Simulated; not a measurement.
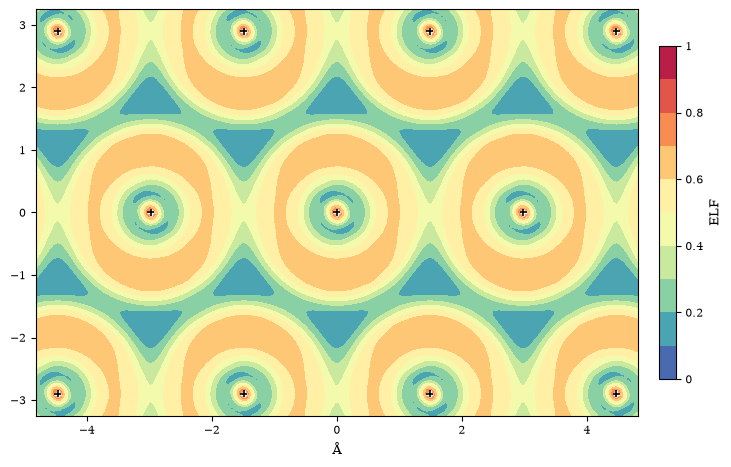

The electron localisation function on a plane through atoms (crosses mark nuclei in the plane).

These are results of DFT LDA, scalar-relativistic, plane waves, PAW, not measurements.

Candidates:
A. I, a = 2.98 Å, b = 2.98 Å, c = 4.97 Å, α = 90.00°, β = 90.00°, γ = 90.00°. Space group I4/mmm; computed pressure about 32 GPa in this cell; computed without spin polarisation.
B. Al2Cu, a = 5.67 Å, b = 5.67 Å, c = 5.67 Å, α = 90.00°, β = 90.00°, γ = 90.00°. Space group Fm-3m; a cell that goes back to a database of computed crystals (as listed there, or changed since), not necessarily the ambient phase; computed without spin polarisation.

Question: Which candidate gave the map?

Answer: Candidate A: I on the (011̄) plane of the conventional cell, which holds I. I–I (2.98 Å): the ELF is about 0.40 at the midpoint.

Run times: of two timed runs behind this (LDA cell relaxation), the shorter took 31 s of wall time and the longer 1.8 min, on one thread of Intel Xeon 6975P-C (Granite Rapids) or Intel Xeon Platinum 8488C (Sapphire Rapids). The hosts were shared, and the program was a development build.
